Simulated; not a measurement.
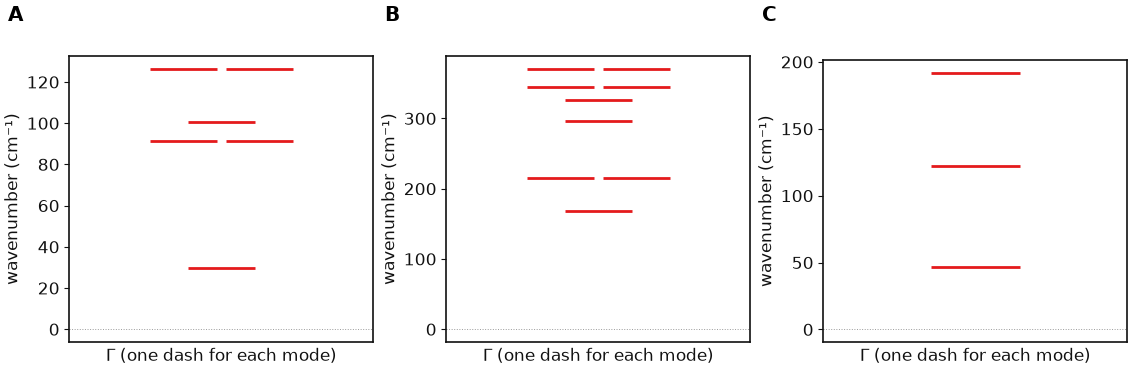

Each panel shows the zone-centre optical phonon frequencies (the three acoustic modes are left out) for one of these solids: Ga, C2/c (No. 15), 18.0 Å³/atom; NaHg₂, P6/mmm (No. 191), 23.8 Å³/atom; TaAl₃, I4/mmm (No. 139), 15.3 Å³/atom.

Method: harmonic phonon frequencies at the zone centre with atoms at rest in the given cell, without the long-range term of polar modes, the three translations left out, imaginary frequencies are negative; plane waves with PAW datasets, Γ-centred k mesh. Level: PBEsol, no spin polarisation.

Which panel belongs to which solid?

Answer. A is NaHg₂ (modes from 29.6 to 126.5 cm⁻¹); B is TaAl₃ (modes from 168.5 to 370.9 cm⁻¹); C is Ga (modes from 47.0 to 192.0 cm⁻¹).

For Ga, limits of the calculation: metal sensitive to the k mesh.

For NaHg₂, limits of the calculation: metal sensitive to the k mesh.

For TaAl₃, limits of the calculation: metal sensitive to the k mesh.

Run times: 3 timed runs behind this (PBEsol phonon) took 2.4 to 7 min of wall time each, on one thread of Arm Neoverse V1 or Intel Xeon 6975P-C (Granite Rapids). The hosts were shared, so the times are rough. The program was a development build.
